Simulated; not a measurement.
```xyz
4
Lattice="2.7342 0.0000 0.0000 0.0000 2.7342 0.0000 0.0000 0.0000 7.5066" Properties=species:S:1:pos:R:3 pbc="T T T"
Fe    1.3671    1.3671    0.0000
Pt    0.0000    0.0000    5.6299
Fe    1.3671    1.3671    3.7533
Pt    0.0000    0.0000    1.8766
```

Space group P4/mmm; started from the FePt prototype; spin-polarised.

Computed with an electronic-structure code, DFT PBE, scalar-relativistic, plane waves, PAW.

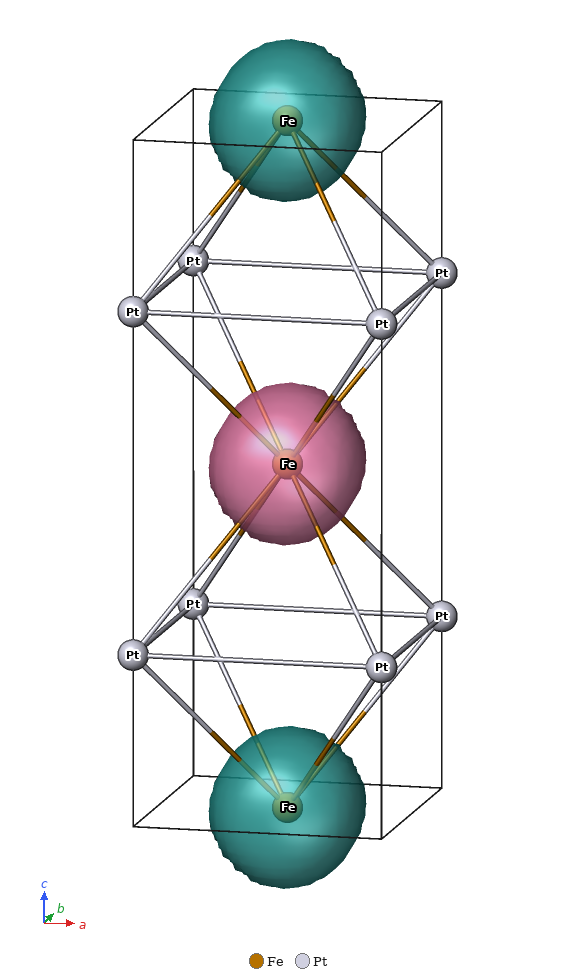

FePt. Isosurfaces of the spin density (up minus down) at +0.2 (teal) and −0.2 e/Å³ (pink), seen slightly off an axis. Sticks mark near contacts.

In a PAW calculation such maps are meaningful between the atoms, not at the nuclei.

> Describe the spin distribution.

The largest spin moments sit on Fe: +3.0 μB and −3.0 μB in one cell of 4 atoms: antiferromagnetic in this solution, which needn't be the ground state, with nearest magnetic neighbours parallel and the sign changing further off. The cell of the calculation (4 atoms) carries 0.0 μB of net spin moment.

Timing: the PBE single point behind this (4 atoms in its input) needed 8.7 s of wall time on 4 threads of Arm Neoverse V1, with a peak memory of 0.61 GiB. The host was shared, so the time is rough. The program was a development build.
